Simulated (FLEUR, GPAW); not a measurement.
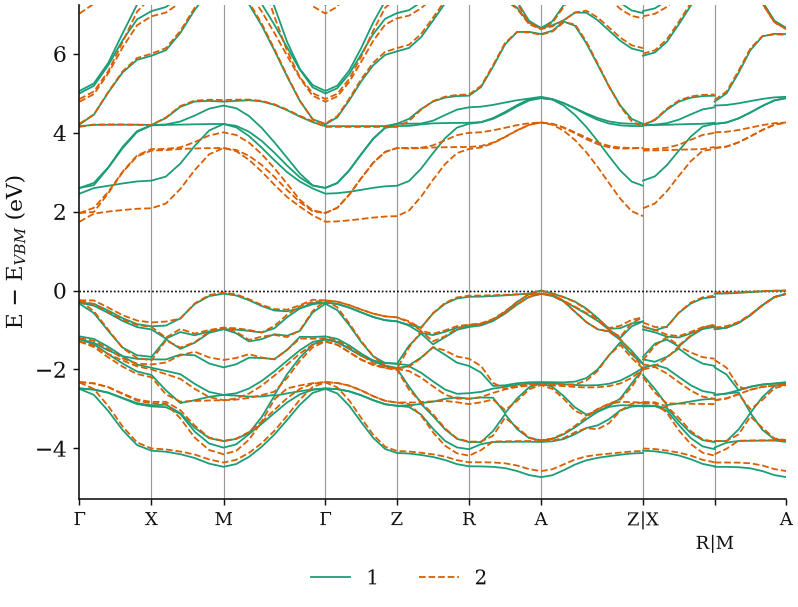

Band structures of BaTiO₃, space group P4mm (No. 99), 5 atoms in the cell (a = 4.000 Å, c = 4.018 Å (tetragonal axes)), by two methods on the same cell. Each is counted from its own valence-band top.

> Which curve is which? The methods: LDA exchange alone (X-alpha) (FLEUR), PBE+U (4.5 eV) (GPAW).

1 is PBE+U (4.5 eV) (GPAW); 2 is LDA exchange alone (X-alpha) (FLEUR). PBE+U (4.5 eV) (GPAW) gives a gap of 2.46 eV along the path and LDA exchange alone (X-alpha) (FLEUR) gives a gap of 1.74 eV along the path.

Settings. PBE+U (4.5 eV) (GPAW): Ti d U = 4.5 eV, GPAW PAW data sets (gpaw-data 1.2.1), no spin polarisation, no spin-orbit coupling, 4×4×4 k mesh, 800 eV cutoff, Fermi-Dirac smearing of 0.05 eV (GPAW). LDA exchange alone (X-alpha) (FLEUR): LDA exchange alone (X-alpha), all-electron, no spin polarisation, no spin-orbit coupling, 7×7×7 k mesh, Fermi-Dirac smearing of 0.05 eV (FLEUR).

The two runs differ in program as well. LDA, GGA and most meta-GGA functionals understate gaps. PBE+U (4.5 eV) (GPAW): the k mesh is coarse. The cell is at 6 GPa in PBE+U.

Wall times with 5 atoms in the input: PBE+U band structure in GPAW, 2.6 min on one thread of Arm Neoverse V1. The hosts were shared with other jobs, which can slow a run.
